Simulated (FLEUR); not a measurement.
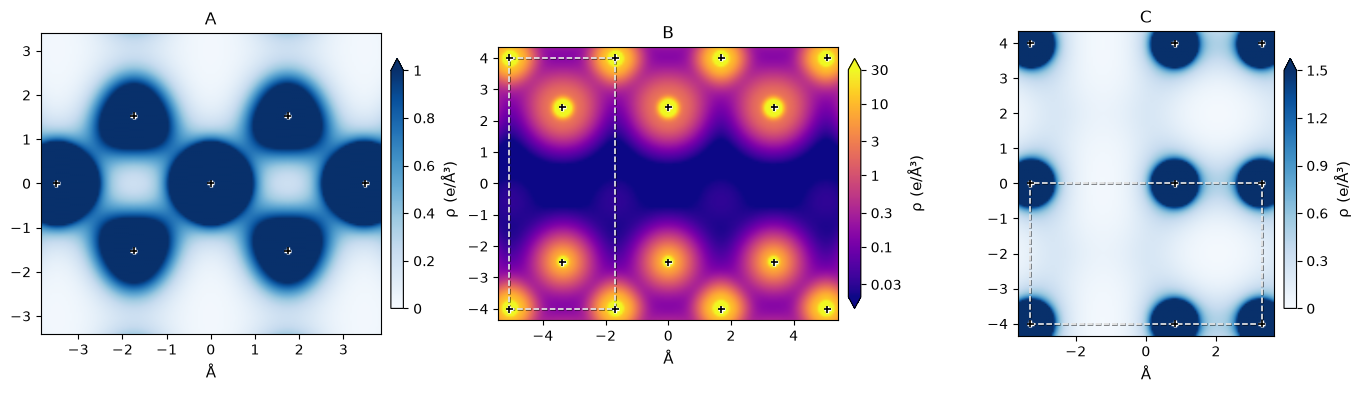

The electron density of 3 systems, each on a plane through atoms (crosses mark nuclei in the plane).

All numbers below come from Kohn-Sham DFT of a periodic cell, PBEsol, all-electron in FLEUR.

System 1: Ge, the (11̄0) plane of the conventional cell. Space group P6₃/mmc; a cell that goes back to a database of computed crystals (as listed there, or changed since), not necessarily the ambient phase.

```cif
data_structure
_symmetry_space_group_name_H-M 'P 1'
_symmetry_Int_Tables_number 1
_cell_length_a 3.9976
_cell_length_b 3.9976
_cell_length_c 6.5994
_cell_angle_alpha 90.000
_cell_angle_beta 90.000
_cell_angle_gamma 120.000
_cell_volume 91.33
loop_
_atom_site_label
_atom_site_type_symbol
_atom_site_fract_x
_atom_site_fract_y
_atom_site_fract_z
_atom_site_occupancy
Ge1 Ge 0.33333 0.66667 0.93710 1
Ge2 Ge 0.66667 0.33333 0.43710 1
Ge3 Ge 0.33333 0.66667 0.56290 1
Ge4 Ge 0.66667 0.33333 0.06290 1
```

System 2: PtS, the (010) plane of the conventional cell. Space group P4₂/mmc; a cell that goes back to a database of computed crystals (as listed there, or changed since), not necessarily the ambient phase.

```xyz
4
Lattice="3.4945 0.0000 0.0000 0.0000 3.4945 0.0000 0.0000 0.0000 6.1163" Properties=species:S:1:pos:R:3 pbc="T T T"
Pt    0.0000    1.7472    0.0000
Pt    1.7472    0.0000    3.0581
S     0.0000    0.0000    1.5291
S     0.0000    0.0000    4.5872
```

System 3: TiClO, the (010) plane of the conventional cell. Space group Pmmn; not relaxed (largest force 1.8 eV/Å).

### Match each panel to its system.

Panel A is system 2, PtS: the plane holds Pt and S. Pt–S (2.32 Å): ρ is about 0.74 e/Å³ halfway. Panel B is system 3, TiClO: the plane holds Ti, Cl and O. Ti–Cl (2.32 Å): ρ at the midpoint is about 0.52 e/Å³. Panel C is system 1, Ge: the plane holds Ge. Ge–Ge (2.47 Å): ρ at the midpoint is about 0.49 e/Å³.

Run times: 3 timed runs behind this (PBEsol single point; inputs of 4 to 6 atoms) needed 2 to 15 min of wall time each, on 4 MPI ranks of AMD EPYC 9R45 (Zen 5) or Arm Neoverse V2. Launch command: `inpgen -f crystal.txt -profile fastHighL; mpirun -n 4 fleur_MPI -pe_per_kpt 1`. The hosts were shared, so the times are rough.
